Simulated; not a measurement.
System: HgPt, space group P4/mmm (No. 123).

Starting cell:
```yaml
crystal:
  lattice:
    - [2.97100, 0.00000, 0.00000]
    - [0.00000, 2.97100, 0.00000]
    - [0.00000, 0.00000, 3.82500]
  atoms:
    - { symbol: Hg, position: [0.00000, 0.00000, 0.00000] }
    - { symbol: Pt, position: [0.50000, 0.50000, 0.50000] }
```

Computed with an electronic-structure code: all atoms of one element of a crystal moved along a line, all else fixed, by plane-wave density functional theory with PAW datasets, free energies less that of the undisturbed cell, pressure positive in compression; scalar-relativistic. Level: r2SCAN, no spin polarisation.

```tsv
setting	value
wave cutoff	500 eV
k mesh	16×16×12
occupations	Gaussian
smearing width	0.15 eV
k shift	(0, 0, 0) (mesh steps)
start	as given
moved element	Hg
direction	(0, 0, 1) (Cartesian unit vector)
```

The points at displacement −0.225, −0.075, 0.15 and 0.3 follow from computed ones by symmetry.

Predict the energy change, force along the direction (sum over moved atoms) and pressure against displacement. The displacement takes the values −0.3000, −0.2250, −0.1500, −0.0750, 0.0000, 0.0375, 0.0750, 0.1125, 0.1500, 0.1875, 0.2250, 0.2625, 0.3000 Å.

The energy rises on both sides of the starting structure, which is therefore the lowest of these points. The energy change is 0.4349 eV/cell at displacement −0.3000 Å and 0.4349 eV/cell at 0.3000 Å; the lowest computed point is at displacement 0.0000 Å (0.0000 eV/cell), and no other minimum shows. The force along the direction (sum over moved atoms) falls from 2.97 eV/Å at displacement −0.3000 Å to −2.97 eV/Å at 0.3000 Å, and changes sign near 0.000 Å. The pressure goes from 17.350 GPa at displacement −0.3000 Å to 17.350 GPa at 0.3000 Å, not monotonically, with a low of 7.543 GPa at 0.0000 Å.

```
displacement (Å)  energy change (eV/cell)  force along the direction (sum over moved atoms) (eV/Å)  pressure (GPa)
         -0.3000                   0.4349                                                     2.97          17.350
         -0.2250                   0.2418                                                     2.18          13.059
         -0.1500                   0.1066                                                     1.43           9.994
         -0.0750                   0.0265                                                     0.71           8.156
          0.0000                   0.0000                                                     0.00           7.543
          0.0375                   0.0066                                                    -0.35           7.696
          0.0750                   0.0265                                                    -0.71           8.156
          0.1125                   0.0597                                                    -1.07           8.921
          0.1500                   0.1066                                                    -1.43           9.994
          0.1875                   0.1672                                                    -1.80          11.373
          0.2250                   0.2418                                                    -2.18          13.059
          0.2625                   0.3310                                                    -2.57          15.051
          0.3000                   0.4349                                                    -2.97          17.350
```

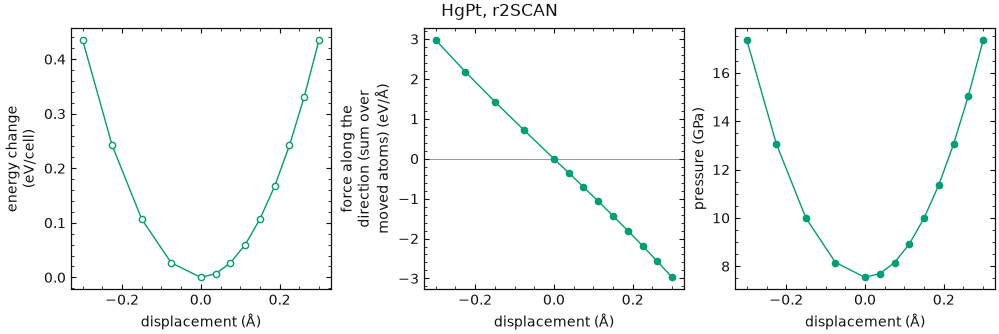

Limits of the calculation: reference crystal is not relaxed.

Run times: 9 of the runs behind this (r2SCAN single point; inputs of 2 atoms) took 31 to 67 s of wall time each (median 49 s), on one thread of Arm Neoverse V1. Launch command: `dft run input.yaml --threads 1 --pin off --max-ram 2560MiB --backend cpu --events-out ev --progress --plain --runs-dir out`. The hosts were shared, and the program was a development build.
